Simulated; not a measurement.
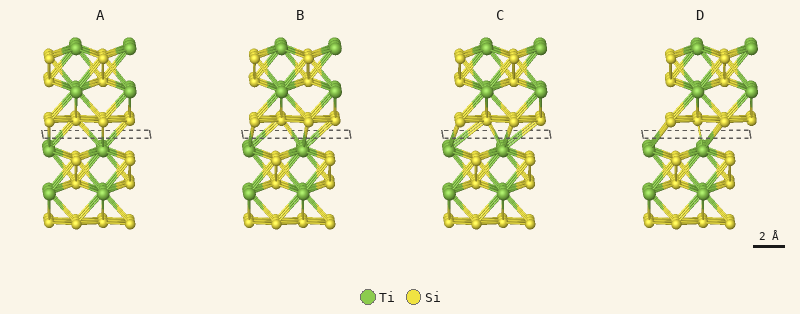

Frames of a one-coordinate scan of a crystal of TiSi2 (Cmcm). A ball-and-stick model of the layers on both sides of the dashed plane, seen from the side, nearly along that plane.

Level of theory: DFT PBEsol, scalar-relativistic, plane waves, PAW. Set-up: plane-wave cutoff 420 eV; k-point mesh 13 × 13 × 4; occupations gaussian; smearing width 0.15 eV; no spin polarisation. Energies (free energies at the smearing named) are counted from the relaxed crystal.

Q: Which coordinate changes from frame to frame?

A: The crystal above a cut along the (0 −1 0) plane of the conventional cell (between a plane of Ti below and one of Si above, 1.96 Å apart) is slid rigidly by fractions of an in-plane lattice vector 3.52 Å long (a generalised stacking fault). In the frames the slip is 0.00 (A), 0.10 (B), 0.20 (C), 0.40 (D). One cut stands in each cell, which starts 13.3 Å high; nothing is relaxed, and the dashed outline marks the cut. Their energies are 0 mJ/m², 312 mJ/m², 1213 mJ/m², 4054 mJ/m².

Cost: 4 of the runs behind this (PBEsol single point; inputs of 12 atoms) took 32 to 91 s of wall time each, on 2 threads of Arm Neoverse V2. The hosts were shared, so the times are rough. The program was a development build.
